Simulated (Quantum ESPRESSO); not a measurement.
**Energy of SnPt along an even scaling of the cell**

System: SnPt (4 atoms in the cell).
Method: Kohn-Sham DFT of a periodic cell, r2SCAN, SG15 PBE 1.2, no spin polarisation (Quantum ESPRESSO 7.5).

The 7 runs differ only in the geometry, by an even scaling of the cell at fixed fractional positions. The structure derives from an entry of the Crystallography Open Database.

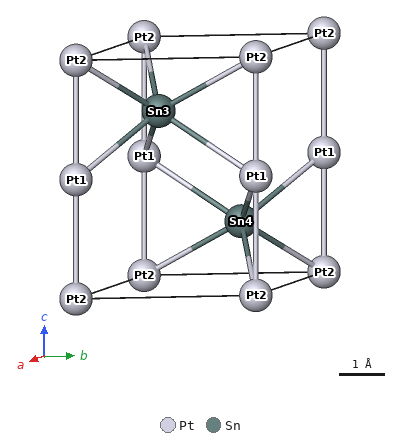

Figure 1. The structure of run 4 (ball-and-stick view of the cell of the calculation, seen slightly off an axis; atoms are numbered from 1 in the order of the input). An atom can appear more than once, as a periodic image.

### Input of run 4
```
&CONTROL
  calculation = 'scf'
  prefix = 'pwscf'
  outdir = './tmp'
  pseudo_dir = './pseudo'
  tstress = .true.
  disk_io = 'nowf'
/
&SYSTEM
  ibrav = 0
  nat = 4
  ntyp = 2
  ecutwfc = 70
  nbnd = 43
  input_dft = 'r2scan'
  occupations = 'smearing'
  smearing = 'fd'
  degauss = 0.00367493
  nosym = .true.
  nr1 = 48
  nr2 = 48
  nr3 = 60
/
&ELECTRONS
  conv_thr = 1d-08
  electron_maxstep = 120
  mixing_beta = 0.5
/
ATOMIC_SPECIES
Pt   195.0840 Pt_ONCV_PBE-1.2.upf
Sn   118.7100 Sn_ONCV_PBE-1.2.upf
CELL_PARAMETERS angstrom
   4.1014000000    0.0000000000    0.0000000000
  -2.0507000000    3.5519165911    0.0000000000
   0.0000000000    0.0000000000    5.4405000000
ATOMIC_POSITIONS crystal
Pt     0.0000000000    0.0000000000    0.5000000000
Pt     0.0000000000    0.0000000000    0.0000000000
Sn     0.6666666667    0.3333333333    0.7500000000
Sn     0.3333333333    0.6666666667    0.2500000000
K_POINTS automatic
4 4 3 0 0 0
```

Command:
```bash
OMP_NUM_THREADS=1 mpirun -n 2 pw.x -nk 2 -in pw.in > pw.out
```

Lattice vectors (Å) and fractional positions of run 4:
```
   4.101400    0.000000    0.000000
  -2.050700    3.551917    0.000000
   0.000000    0.000000    5.440500
Pt  0.000000  0.000000  0.500000
Pt  0.000000  0.000000  0.000000
Sn  0.666667  0.333333  0.750000
Sn  0.333333  0.666667  0.250000
```

Run 6 differs from it as follows:
```diff
-   4.1014000000    0.0000000000    0.0000000000
-  -2.0507000000    3.5519165911    0.0000000000
-   0.0000000000    0.0000000000    5.4405000000
+   4.1553719788    0.0000000000    0.0000000000
+  -2.0776859894    3.5986576959    0.0000000000
+   0.0000000000    0.0000000000    5.5120937365
```

### Results, with one run withheld

| run | volume per atom (Å³) | free energy per atom, from the lowest run given (meV) | pressure (GPa) |
| --- | --- | --- | --- |
| 1 | 18.625 | 62.77 | 14.25 |
| 2 | 19.022 | 32.85 | 9.83 |
| 3 | 19.418 | 13.22 | 5.94 |
| 4 | 19.814 | 2.62 | 2.51 |
| 5 | 20.210 | 0.00 | −0.50 |
| 6 | 20.607 | ? | ? |
| 7 | 21.003 | 14.81 | −5.45 |

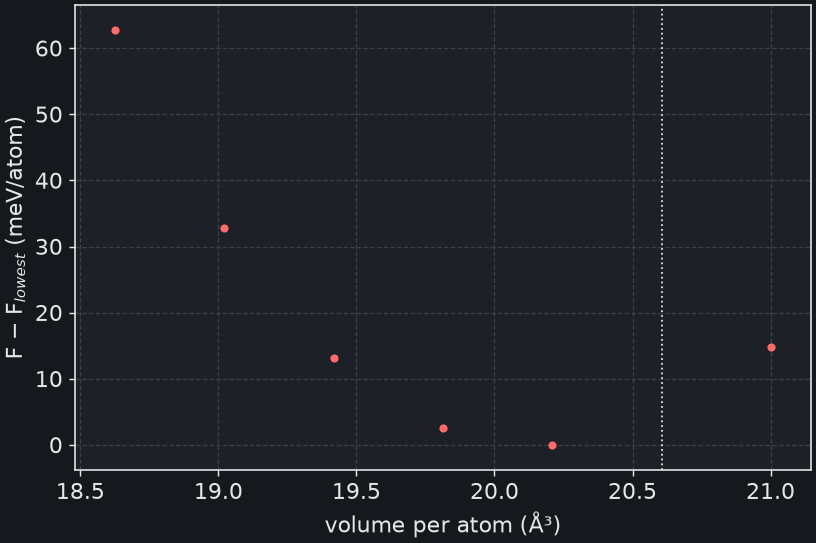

Figure 2. Free energy per atom of the runs given; the dotted line marks run 6.

Estimate the energy of run 6 from the others.

A cubic polynomial in V^(−2/3) (the Birch–Murnaghan form), fitted to the 6 runs given, misses them by at most 0.02 meV per atom. With x = V^(−2/3) − 0.13730 Å⁻², it reads F = 5.8547 + 5258.7 x + 1.1783e+06 x² + 6.4021e+06 x³ (meV per atom). At run 6 it gives 4.33 meV per atom, and the run itself gives 4.35. The slope of the fit gives a pressure −dF/dV of −3.05 GPa there, and the run prints −3.13 GPa. The two needn't agree exactly: the fit is approximate, and the printed stress carries an error of its own. The fit has its minimum at 20.154 Å³ per atom, where V d²F/dV² gives 146 GPa. Cell shape and fractional positions are held, so this is the stiffness under even scaling; the relaxed bulk modulus wasn't computed.

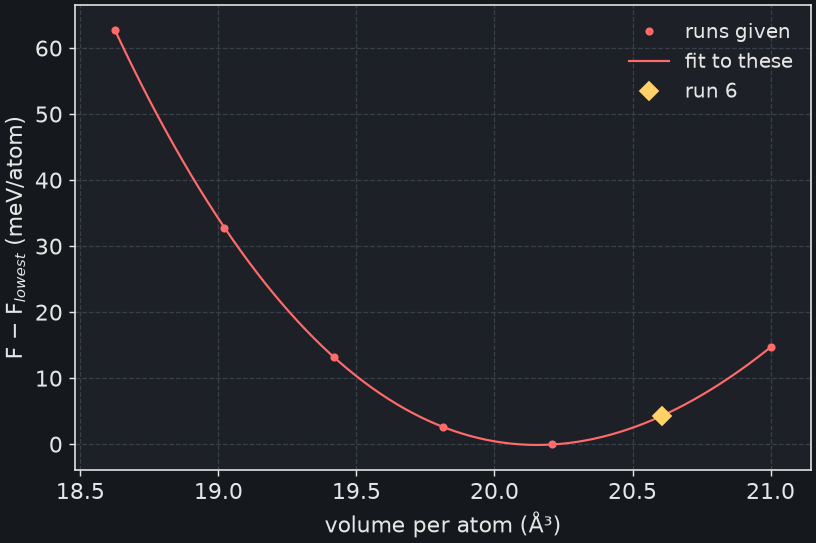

Figure 3. The fit and the withheld run.

### Some lines of the output (run 6)
```
[...]
     total energy              =    -725.18797868 Ry
     total energy              =    -725.22860062 Ry
     total energy              =    -725.22930800 Ry
     total energy              =    -725.22936133 Ry
     total energy              =    -725.22939748 Ry
     total energy              =    -725.22940488 Ry
     total energy              =    -725.22940548 Ry
     total energy              =    -725.22940555 Ry
     total energy              =    -725.22940556 Ry
     the Fermi energy is    16.8921 ev
!    total energy              =    -725.22940556 Ry
     The total energy is F=E-TS. E is the sum of the following terms:
     Computing stress (Cartesian axis) and pressure
          total   stress  (Ry/bohr**3)                   (kbar)     P=      -31.34
```

Notes: Further notes kept with the run: potentials made for another functional. Points of doubt noted for this run: coarse mesh; potentials made for another functional. Spin–orbit coupling is left out, which matters for Pt.

Time and hardware: 7 timed runs behind this (r2SCAN single point; inputs of 4 atoms) took 4.3 to 5 min of wall time each (median 4.5 min), on 2 MPI ranks of Intel Xeon Platinum 8259CL (Skylake/Cascade Lake). The hosts were shared, so the times are rough.
